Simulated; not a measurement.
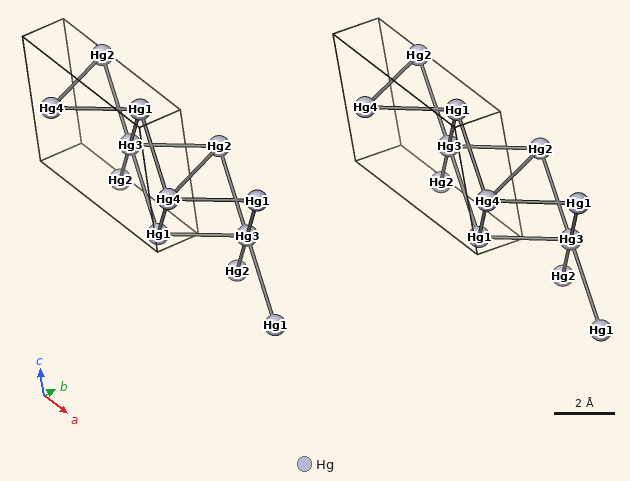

Two geometries of solid Hg (set up in I4/mmm), drawn at one scale. One is the start of a relaxation, the other its converged end. The picture is a ball-and-stick view of the cell of the calculation, repeated 2 × 1 × 1 with one cell outlined, seen slightly off an axis.

Theory: DFT PBEsol, scalar-relativistic, plane waves, PAW. Settings: plane-wave cutoff 420 eV; k-point mesh 12 × 12 × 12; occupations gaussian; smearing width 0.1 eV; no spin polarisation; cell and atoms relaxed; force threshold 0.005 eV/Å; at most 50 steps.

**Which geometry has the lower energy?**

The left one is the relaxed one. Case: relaxed again under DFT PBEsol, scalar-relativistic, plane waves, PAW. The energy falls by 10.6 meV per atom in 6 accepted moves (8 points after the start). All forces vanish by symmetry, so only the cell relaxes. Pressure: −1.71 GPa at the start and 0.00 GPa at the end. The line search rejected the trial step at point 5 of the run, counted from 0. At 1 point the geometry stayed and the basis and grid were re-selected for the new cell (energy shift of 0.4 meV per atom at most each time). No atom moves by more than 0.005 Å relative to the cell. The drawn cell changes as follows: a = b = c 5.237 → 5.082 Å (−3.0 %), α 119.7° → 117.9°, β 119.7° → 117.9°, γ 90.5° → 93.6°; the volume changes by −6.4 %. Among the contacts that change: Hg1–Hg3 3.212 → 3.145 Å. The space group stays I4/mmm (No. 139). Cost: 3.2 min on 1 thread of Intel(R) Xeon(R) Platinum 8559C (Emerald Rapids) (shared host), peak memory 0.84 GiB.
